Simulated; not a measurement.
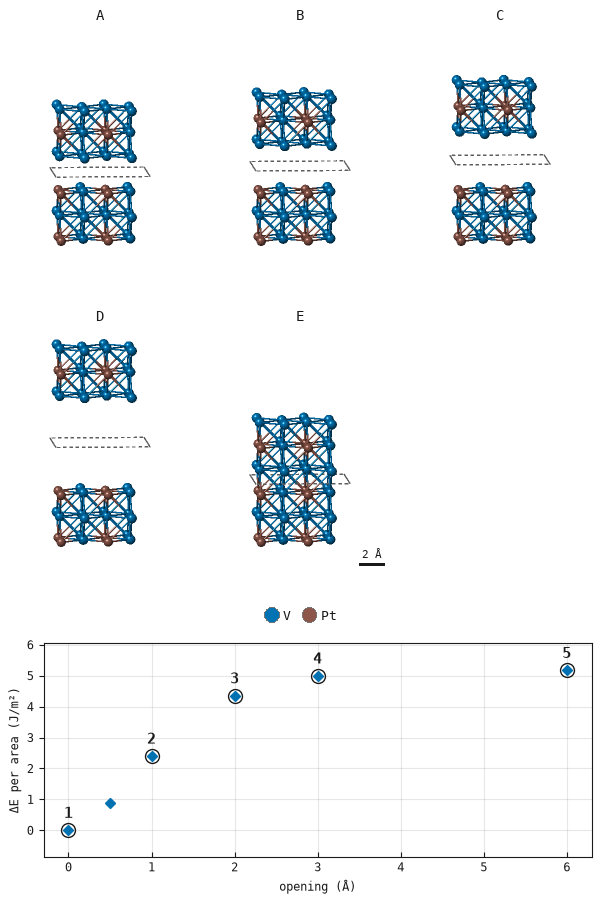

A scan of crystalline V3Pt (Pm-3m): the crystal is pulled apart rigidly along the normal of the (1 0 0) plane of the conventional cell, at a cut between a plane of Pt/V below and one of V above, 1.92 Å apart. One cut stands in each cell, which starts 11.5 Å high; nothing is relaxed, and the dashed outline marks the cut. The frames are shuffled; the numbered points of the plot belong to them. A ball-and-stick model of the layers on both sides of the cut, seen from the side, nearly along the cut plane.

All numbers below come from an electronic-structure code, DFT PBE, scalar-relativistic, plane waves, PAW. (plane-wave cutoff 420 eV; k-point mesh 12 × 12 × 4; occupations gaussian; smearing width 0.15 eV; no spin polarisation). Energies (free energies at the smearing named) are counted from the relaxed crystal.

Which frame belongs to which numbered point?

Point 1 is frame E (the opening 0.00 Å, 0.00 J/m²); 2 is frame A (the opening 1.00 Å, 2.40 J/m²); 3 is frame B (the opening 2.00 Å, 4.35 J/m²); 4 is frame C (the opening 3.00 Å, 4.99 J/m²); 5 is frame D (the opening 6.00 Å, 5.17 J/m²). At the widest opening, 6.00 Å, the energy has risen by 5.17 J/m², where the curve has levelled off: this is the ideal work of separation, the sum of the two unrelaxed surface energies of a slab 11.5 Å thick. The steepest rise lies between 0.50 Å and 1.00 Å, with a mean traction of about 30 GPa.

Run times: 6 of the runs behind this (PBE single point; inputs of 12 atoms) took 56 s to 3.3 min of wall time each (median 1.8 min), on 2 threads of Arm Neoverse V1. Launch command: `dft run input.yaml --threads 2 --pin off --max-ram 5120MiB --backend cpu --events-out ev --progress --plain --runs-dir out`. The hosts were shared with other jobs. The program was a development build.
